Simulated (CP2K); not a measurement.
**Energy of Pd along an even scaling of the cell**

System: Pd (1 atom in the cell).
Method: Kohn-Sham DFT of a periodic cell, PBEsol, GTH-PBE with UZH-TZVP basis, no spin polarisation (CP2K 2026.2).

The 6 runs differ only in the geometry, by an even scaling of the cell at fixed fractional positions. The structure derives from a Materials Project entry.

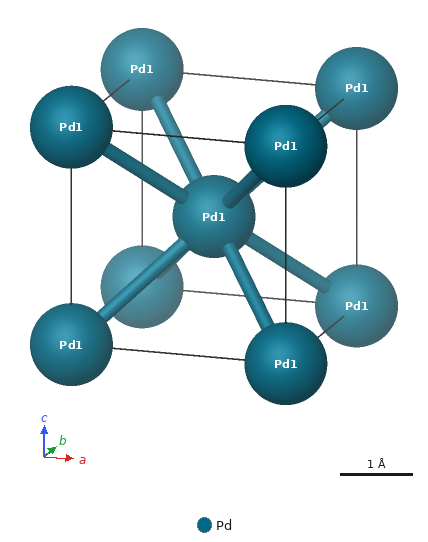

Figure 1. The structure of run 4 (ball-and-stick view of the cell 2 times as large as that of the calculation, set on its symmetry axes, seen slightly off an axis; atoms are numbered from 1 in the order of the input).

### Input of run 4
```
&GLOBAL
  PROJECT pd_eos
  RUN_TYPE ENERGY_FORCE
  PRINT_LEVEL LOW
&END GLOBAL
&FORCE_EVAL
  METHOD QS
  STRESS_TENSOR ANALYTICAL
  &DFT
    BASIS_SET_FILE_NAME BASIS_MOLOPT_UZH
    POTENTIAL_FILE_NAME POTENTIAL_UZH
    WFN_RESTART_FILE_NAME previous-RESTART.kp
    &MGRID
      CUTOFF 500
      REL_CUTOFF 60
      NGRIDS 4
    &END MGRID
    &QS
      METHOD GPW
      EPS_DEFAULT 1.0E-9
    &END QS
    &KPOINTS
      SCHEME MONKHORST-PACK 12 12 12
      GAMMA_CENTERED T
      SYMMETRY T
      SYMMETRY_BACKEND SPGLIB
    &END KPOINTS
    &SCF
      SCF_GUESS RESTART
      EPS_SCF 1.0E-6
      MAX_SCF 100
      ADDED_MOS 11
      CHOLESKY OFF
      EPS_EIGVAL 1.0E-7
      &DIAGONALIZATION ON
        ALGORITHM STANDARD
      &END DIAGONALIZATION
      &MIXING ON
        METHOD BROYDEN_MIXING
        ALPHA 0.4
        BETA 1.5
        NBUFFER 8
      &END MIXING
      &SMEAR ON
        METHOD FERMI_DIRAC
        ELECTRONIC_TEMPERATURE [K] 300.557
      &END SMEAR
    &END SCF
    &XC
      &XC_FUNCTIONAL
        &GGA_X_PBE_SOL
        &END GGA_X_PBE_SOL
        &GGA_C_PBE_SOL
        &END GGA_C_PBE_SOL
      &END XC_FUNCTIONAL
    &END XC
    &PRINT
      &KPOINTS ON
      &END KPOINTS
      &MULLIKEN ON
      &END MULLIKEN
      &MO ON
        ENERGIES T
        OCCUPATION_NUMBERS T
        &EACH
          QS_SCF 0
        &END EACH
        ADD_LAST NUMERIC
      &END MO
    &END PRINT
  &END DFT
  &SUBSYS
    &CELL
      A 2.7413060059 0.0000000000 0.0000000000
      B -0.9137686686 2.5845280880 0.0000000000
      C -0.9137686686 -1.2922640441 2.2382669811
      PERIODIC XYZ
    &END CELL
    &COORD
      Pd  0.0000000000 0.0000000000 0.0000000000
    &END COORD
    &KIND Pd
      BASIS_SET TZVP-MOLOPT-PBE-GTH-q18
      POTENTIAL GTH-PBE-q18
    &END KIND
    &PRINT
      &ATOMIC_COORDINATES ON
      &END ATOMIC_COORDINATES
      &CELL ON
      &END CELL
    &END PRINT
  &END SUBSYS
  &PRINT
    &FORCES ON
    &END FORCES
    &STRESS_TENSOR ON
    &END STRESS_TENSOR
  &END PRINT
&END FORCE_EVAL
```

Command:
```bash
OMP_NUM_THREADS=1 cp2k.psmp -i pd_eos.inp -o pd_eos.out
```

Run 3 differs from it as follows:
```diff
-      A 2.7413060059 0.0000000000 0.0000000000
-      B -0.9137686686 2.5845280880 0.0000000000
-      C -0.9137686686 -1.2922640441 2.2382669811
+      A 2.7049930414 0.0000000000 0.0000000000
+      B -0.9016643471 2.5502918968 0.0000000000
+      C -0.9016643471 -1.2751459484 2.2086175697
```

### Results, with one run withheld

```tsv
run	volume per atom (Å³)	free energy per atom, from the lowest run given (meV)	pressure (GPa)
1	14.614	1.19	2.81
2	14.925	0.00	−1.48
3	15.236	?	?
4	15.858	39.35	−11.36
5	16.169	63.86	−13.84
6	16.480	92.86	−15.99
```

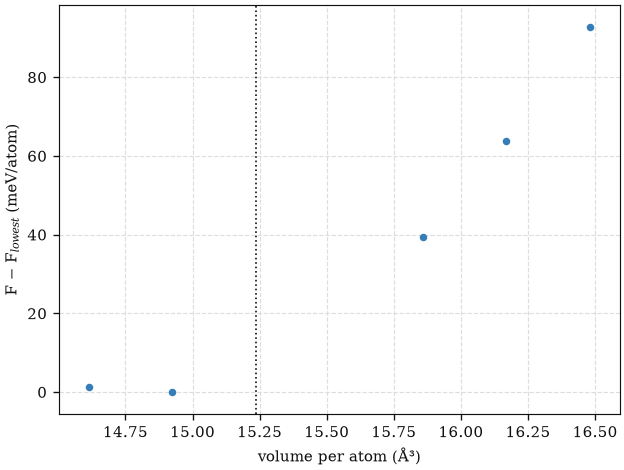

Figure 2. Free energy per atom of the runs given; the dotted line marks run 3.

What should run 3 give?

A cubic polynomial in V^(−2/3) (the Birch–Murnaghan form), fitted to the 5 runs given, misses them by under 0.01 meV per atom. With x = V^(−2/3) − 0.16030 Å⁻², it reads F = 21.86 − 8042.6 x + 7.0398e+05 x² + 3.3273e+06 x³ (meV per atom). At run 3 it gives 6.60 meV per atom, and the run itself gives 6.58. The slope of the fit gives a pressure −dF/dV of −5.23 GPa there, and the run prints −5.24 GPa. The fit has its minimum at 14.813 Å³ per atom, where V d²F/dV² gives 201 GPa: the bulk modulus at this level, since symmetry fixes the shape and the positions.

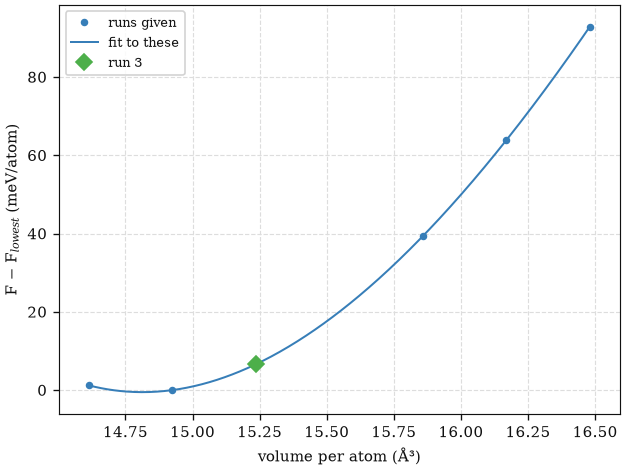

Figure 3. The fit and the withheld run.

### Some lines of the output (run 3)
```
[...]
 CELL| Volume [angstrom^3]:                                            15.236197
 CELL_REF| Volume [angstrom^3]:                                        15.236197
                        Smear method:                                FERMI_DIRAC
  Step     Update method      Time    Convergence         Total energy    Change
  Fermi energy:                                                 0.51812362325867
  Total energy:                                              -126.51647871423833
  Total energy (extrapolated to T->0):                       -126.51643237422267
 MO| E(Fermi):            0.518124 a.u.         14.098861 eV
```

Run times: 6 timed runs behind this (PBEsol single point) took 49 to 67 s of wall time each (median 55 s), on one thread of Intel Xeon 6975P-C (Granite Rapids). The hosts were shared with other jobs, which can slow a run.
